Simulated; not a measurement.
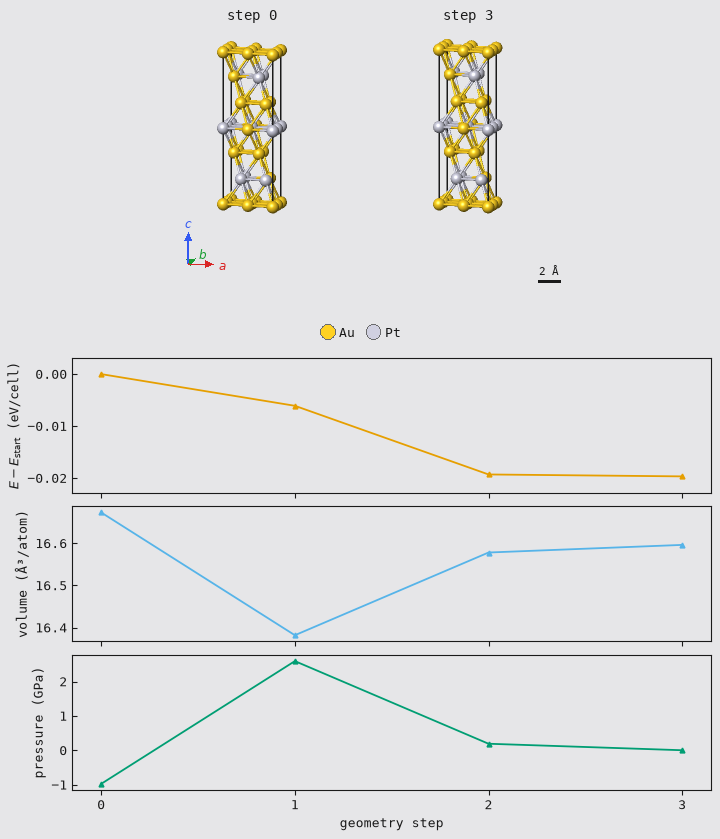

First and last geometry of a relaxation of crystalline Pt3Au5 (set up in R-3m), with the history of the run. A ball-and-stick model of the conventional cell (3 times the calculation's cell), seen from a free direction. Lengths and directions refer to the drawn axes.

Case: 3 of 8 Au sites taken by Pt, cell and atoms relaxed.

Computed with DFT r2SCAN, scalar-relativistic, plane waves, PAW.

Input file:
```yaml
crystal:
  lattice:
    - [4.0553173127, 0.0, 4.0553173127]
    - [4.0553173127, 4.0553173127, 0.0]
    - [0.0, 4.0553173127, 4.0553173127]
  atoms:
    - { symbol: Au, position: [0.0, 0.0, 0.0] }
    - { symbol: Pt, position: [0.0, 0.5, 0.0] }
    - { symbol: Au, position: [0.5, 0.0, 0.0] }
    - { symbol: Au, position: [0.5, 0.5, 0.0] }
    - { symbol: Pt, position: [0.0, 0.0, 0.5] }
    - { symbol: Au, position: [0.0, 0.5, 0.5] }
    - { symbol: Au, position: [0.5, 0.0, 0.5] }
    - { symbol: Pt, position: [0.5, 0.5, 0.5] }
basis:
  ecutwfc: 500
kpoints:
  mp_grid: { grid: [8, 8, 8] }
hamiltonian:
  xc: r2scan
scf:
  occupations: { method: gaussian, width: 0.1 }
output:
  forces: true
  stress: true
  eigenvalues: true
  write_density: true
  write_potential: true
  elf: true
  volumetric_format: npy
relax:
  adjacent_minimum: "off"
  f_tol: 0.015
  max_steps: 60
  cell: { stress_tol: 0.15 }
```

Launched with:
```bash
dft run input.yaml --threads 1 --pin off --max-ram 2560MiB --backend cpu --events-out ev --progress --plain --runs-dir out
```

Read the history and describe the run.

Answer. The run was cut off at its time limit before it had confirmed the relaxation, so the last structure need not be the relaxed one. Over 3 geometry steps the energy falls by 19.7 meV per cell of the calculation. All forces vanish by symmetry, so only the cell relaxes. The pressure goes from −0.97 to 0.00 GPa. No atom moves by more than 0.005 Å relative to the cell. The volume changes by −0.5 %, with a = b 5.735 → 5.677 Å (−1.0 %), c 14.048 → 14.270 Å (+1.6 %). Some distances before and after: Au3–Pt5 2.868 → 2.839 Å, Au1–Au4 2.868 → 2.839 Å, Pt2–Pt5 2.868 → 2.839 Å, Au1–Au3 2.868 → 2.888 Å. The space group stays R-3m (No. 166).

| step | E − E(0), meV/atom | pressure, GPa | volume, Å³/atom |
| --- | --- | --- | --- |
| 0 | 0.00 | -0.97 | 16.673 |
| 1 | -0.76 | 2.59 | 16.382 |
| 2 | -2.41 | 0.19 | 16.578 |
| 3 | -2.46 | 0.00 | 16.596 |

The r2SCAN cell relaxation behind this (8 atoms in its input) was stopped at its time limit after 6.9 min of wall time on one thread of Arm Neoverse V2, with a peak memory of 1.2 GiB. The host was shared, so the time is rough. The program was a development build.
